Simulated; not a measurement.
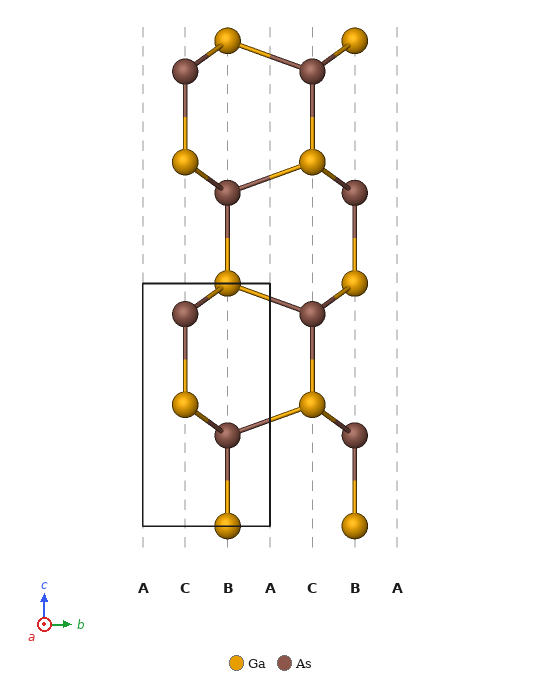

Projection along an edge of the hexagonal mesh, stacking direction c upwards. The dashed lines mark the three columns A (0, 0), B (1/3, 2/3) and C (2/3, 1/3). The sequence starts with the first layer at or above the cell's origin.

GaAs (space group P6_3mc, No. 186): the end point of a relaxation at fixed volume with DFT PBE, scalar-relativistic, plane waves, PAW.

Give the sequence of layers in one repeat, with element and column.

Ga(B) – As(B) – Ga(C) – As(C) (four layers in 6.48 Å).

How are the As layers alone stacked?

As layers alone: BC, the hexagonal close-packed type.

Which positions between or in the As layers do the other atoms fill?

Ga: two tetrahedral sites, counted in one hexagonal cell.

What short polytype symbol fits?

Polytype symbol 2H, the symbol of a tetrahedral polytype (number of double layers in the repeat and lattice).

Heights of the layers:

| layer | atoms (column) | height (Å) | to next (Å) |
| --- | --- | --- | --- |
| 1 | Ga(B) | 0.00 | 2.42 |
| 2 | As(B) | 2.42 | 0.82 |
| 3 | Ga(C) | 3.24 | 2.42 |
| 4 | As(C) | 5.66 | 0.82 |

Run time: the PBE fixed-volume relaxation behind this (4 atoms in its input) took 68 s of wall time on one thread of Arm Neoverse V1. The command was `dft run input.yaml --threads 1 --pin off --max-ram 2560MiB --backend cpu --events-out ev --progress --plain --runs-dir out`. The host was shared, so the time is rough. The program was a development build.
